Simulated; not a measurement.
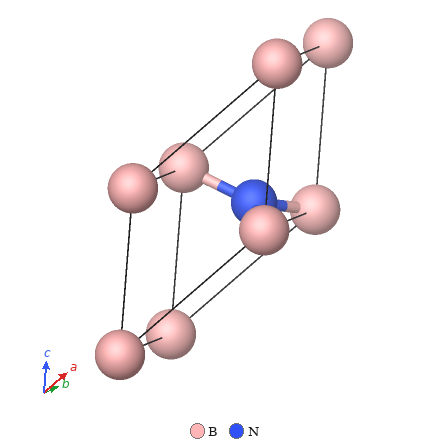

System: BN, space group Fmm2 (No. 42). The picture shows the cell.

The given structure:
```yaml
crystal:
  lattice:
    - [0.00000, 2.63166, 2.12182]
    - [1.23734, 0.00000, 2.12182]
    - [1.23734, 2.63166, 0.00000]
  atoms:
    - { symbol: B, position: [0.00064, 0.00064, 0.99936] }
    - { symbol: N, position: [0.66606, 0.66606, 0.33394] }
```

Method: proper piezoelectric stress tensor of an insulator from Berry phases at small strains, Voigt columns xx yy zz yz xz xy, Cartesian axes of the cell vectors; plane waves with PAW datasets, Γ-centred k mesh. Level: PBEsol, no spin polarisation.

- wave cutoff: 420 eV
- k mesh: 14×14×14
- occupations: fixed
- pressure: 25 GPa
- ions: relaxed
- strain amplitude: 0.002

Predict the piezoelectric tensor e in Voigt notation.

The largest component is e24 = −0.728 C/m². Five components exceed 1 % of the largest: e15 = −0.283, e24 = −0.728, e31 = −0.243, e32 = −0.157, e33 = 0.343 C/m².

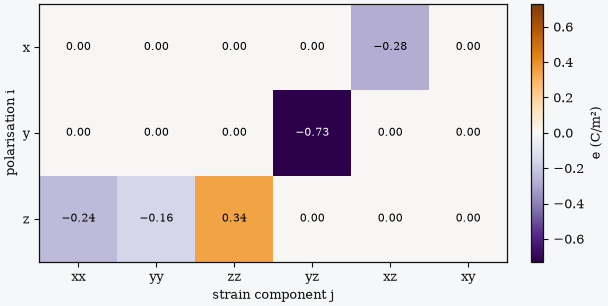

Cost: the PBEsol elastic-constant run behind this (2 atoms in its input) took 14 min (wall time) on one thread of Intel Xeon at 2.5 GHz (Skylake/Cascade Lake), with a peak memory of 0.47 GiB. The host was shared, and the program was a development build.
